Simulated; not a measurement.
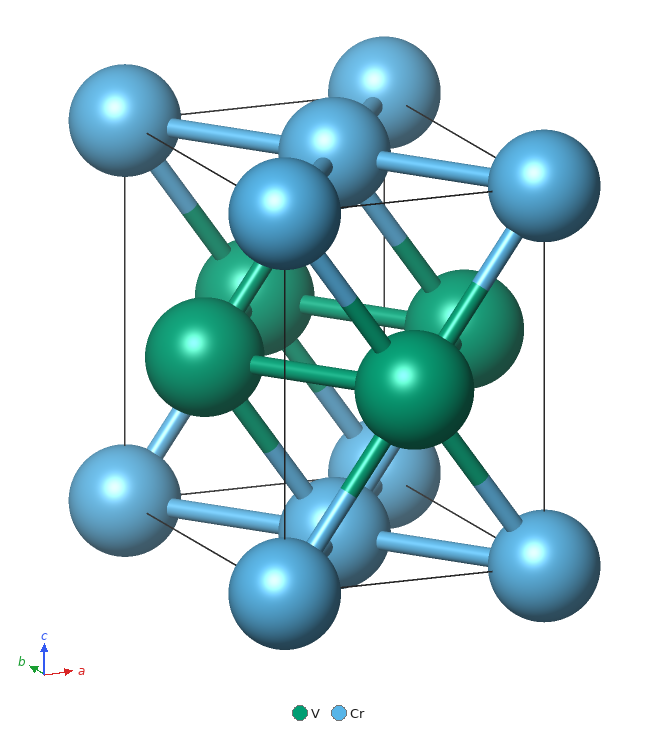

This ball-and-stick model is shown slightly off an axis. The lines enclose the conventional unit cell; boundary atoms appear with their images. Cell: a = 2.92 Å, b = 4.19 Å, c = 4.05 Å, α = 90.00°, β = 90.00°, γ = 90.00°.

The structure comes from a structure listed in the Materials Project. Earlier steps of the study may have refined or changed the cell and positions. The program was used for an electronic-structure calculation on it.

Question: Caption:

Answer: The compound is VCr. The lattice is base-centred orthorhombic and the space group Cmmm (No. 65). One cell contains 2 V, 2 Cr, 4 atoms in all. Coordination numbers (contacts within bonding distance): V 8 and Cr 8. Not all metal-metal contacts are counted.

Setup: DFT PBEsol, scalar-relativistic, plane waves, PAW; plane-wave cutoff 420 eV, k-points about 0.16 Å⁻¹ apart, Gaussian smearing of 0.1 eV, no spin polarisation (a spin-restricted run, not always the ground state).

Question: What is the band gap, if any?

Answer: A metal: bands cross the Fermi level.

Question: How charged are the atoms, by the Bader scheme?

Answer: V +0.29 e; Cr -0.29 e.

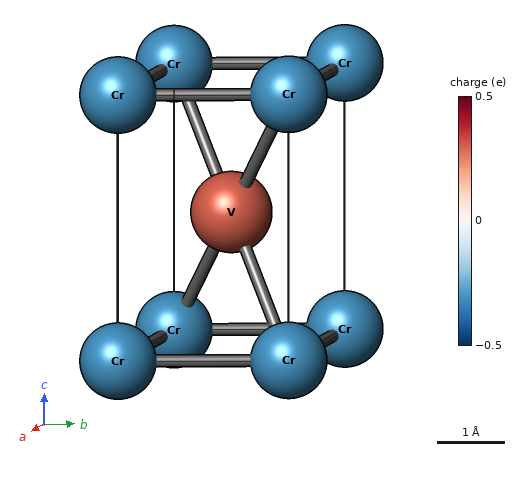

The atoms coloured by those charges. The run's cell of 2 atoms is drawn, so axes and origin can differ from the first picture.

Question: Does this geometry sit at a stationary point of the energy?

Answer: No. All forces vanish to within 0.01 eV/Å. The pressure is -8.2 GPa, so the cell would contract.

Run time: the PBEsol single point behind this (2 atoms in its input) took 52 s of wall time on one thread of Arm Neoverse V2. Launch command: `dft run input.yaml --threads 1 --pin off --max-ram 2560MiB --backend cpu --events-out ev --progress --plain --runs-dir out`. The host was shared, so the time is rough. The program was a development build.
